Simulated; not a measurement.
System: WSe₂, space group P-6m2 (No. 187).

The given structure:
```
CELL_PARAMETERS angstrom
3.27090 0.00000 0.00000
-1.63545 2.83268 0.00000
0.00000 0.00000 29.18475
ATOMIC_POSITIONS crystal
W 0.66667 0.33333 0.00000
W 0.33333 0.66667 0.77346
W 0.33333 0.66667 0.22654
Se 0.33333 0.66667 0.05737
Se 0.66667 0.33333 0.83084
Se 0.66667 0.33333 0.28383
Se 0.33333 0.66667 0.94263
Se 0.66667 0.33333 0.71617
Se 0.66667 0.33333 0.16916
```

Displacement pattern for amplitude 1 (x, y, z for each atom, in the order of the cell):
```csv
atom,x,y,z
W1,0.00,0.00,0.00
W2,-0.70,-0.70,0.00
W3,0.70,0.70,0.00
Se4,0.01,0.01,0.00
Se5,-0.70,-0.70,0.00
Se6,0.71,0.71,0.00
Se7,-0.01,-0.01,0.00
Se8,-0.71,-0.71,0.00
Se9,0.70,0.70,0.00
```

Method: a normal mode of the cell frozen into a crystal at growing amplitude, by plane-wave density functional theory with PAW datasets, free energies less that of the undisturbed cell, pressure positive in compression; scalar-relativistic. Level: PBEsol, no spin polarisation.

- wave cutoff: 420 eV
- k mesh: 12×12×1
- occupations: Gaussian
- smearing width: 0.05 eV
- k shift: (0, 0, 0) (mesh steps)
- start: relaxed

Predict the energy change, force along the mode, pressure and gap on the k mesh against mode amplitude. The mode amplitude takes the values −0.4, −0.2, 0.0, 0.3 Å.

The energy rises on both sides of the starting structure, which is therefore the lowest of these points. The energy change is 17.7 meV/cell at mode amplitude −0.4 Å and 10.1 meV/cell at 0.3 Å; the lowest computed point is at mode amplitude 0.0 Å (0.0 meV/cell). The force along the mode falls from 0.0850 eV/Å at mode amplitude −0.4 Å to −0.0661 eV/Å at 0.3 Å, and changes sign near 0.0 Å. The pressure goes from 0.041 GPa at mode amplitude −0.4 Å to 0.021 GPa at 0.3 Å, not monotonically, with a low of −0.005 GPa at 0.0 Å, and changes sign near −0.1 Å and 0.1 Å.

```
mode amplitude, largest move (Å)  energy change (meV/cell)  force along the mode (eV/Å)  pressure (GPa)  gap on the k mesh (eV)
                            -0.4                      17.7                       0.0850           0.041                   1.242
                            -0.2                       4.5                       0.0450           0.007                   1.246
                             0.0                       0.0                       0.0000          -0.005                   1.248
                             0.3                      10.1                      -0.0661           0.021                   1.245
```

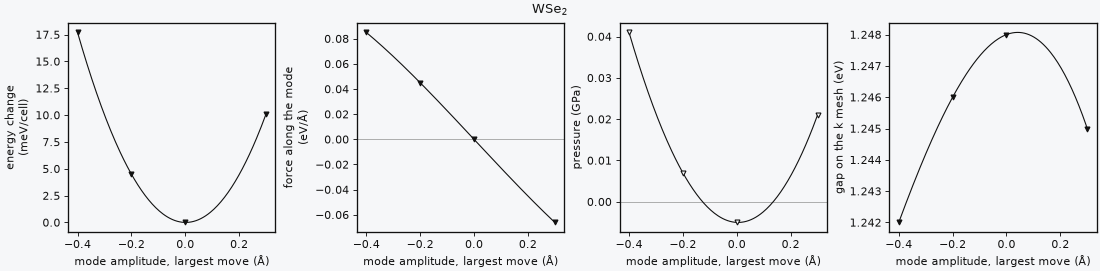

Cost: 4 of the runs behind this (PBEsol single point; inputs of 9 atoms) took 20 s to 2.2 min of wall time each, on 2 threads of Arm Neoverse V2. Launch command: `dft run input.yaml --threads 2 --pin off --max-ram 5120MiB --backend cpu --events-out ev --progress --plain --runs-dir out`. The hosts were shared with other jobs. The program was a development build.
